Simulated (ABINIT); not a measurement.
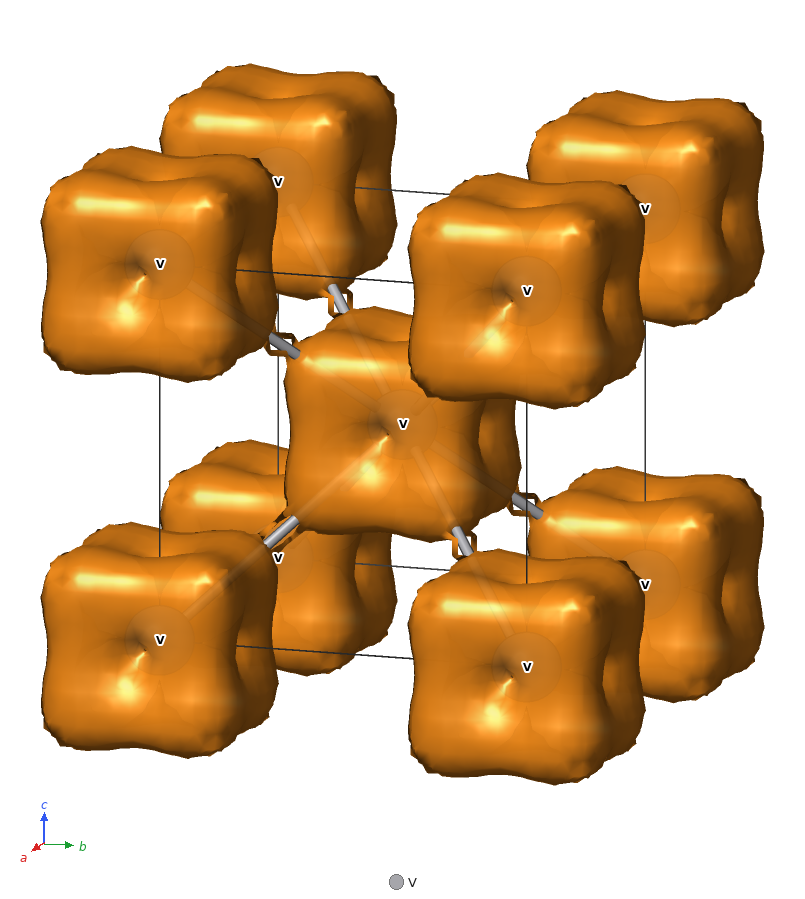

Figure 1: V. Isosurfaces of the magnetisation density (up minus down) at +0.04 (orange) and −0.04 e/Å³ (purple), seen slightly off an axis. Sticks mark near contacts.

Space group Im-3m; computed pressure about −7 GPa in this cell; spin-polarised.

Level of theory: Kohn-Sham DFT of a periodic cell, r2SCAN, SG15 NC PBE v1.2 in ABINIT.

The density is the valence pseudo-density of a pseudopotential calculation; it isn't the true density close to the nuclei.

```
V
1.0
     3.02870    0.00000    0.00000
     0.00000    3.02870    0.00000
     0.00000    0.00000    3.02870
V
2
Direct
  0.00000 0.00000 0.00000
  0.50000 0.50000 0.50000
```

> Where is the spin, and how is it ordered?

The largest spin moments sit on V: +0.4 μB (×2) in one cell of 2 atoms: parallel main moments, as they must be, since the calculation's own cell holds one magnetic site. The cell of the calculation (1 atoms) carries 0.6 μB of net spin moment.

Run time: the r2SCAN band structure behind this took 41 s of wall time on 4 MPI ranks of Arm Neoverse V2. The command was `mpirun --bind-to none -np 4 abinit run.abi > log 2>&1`. The host was shared, so the time is rough.
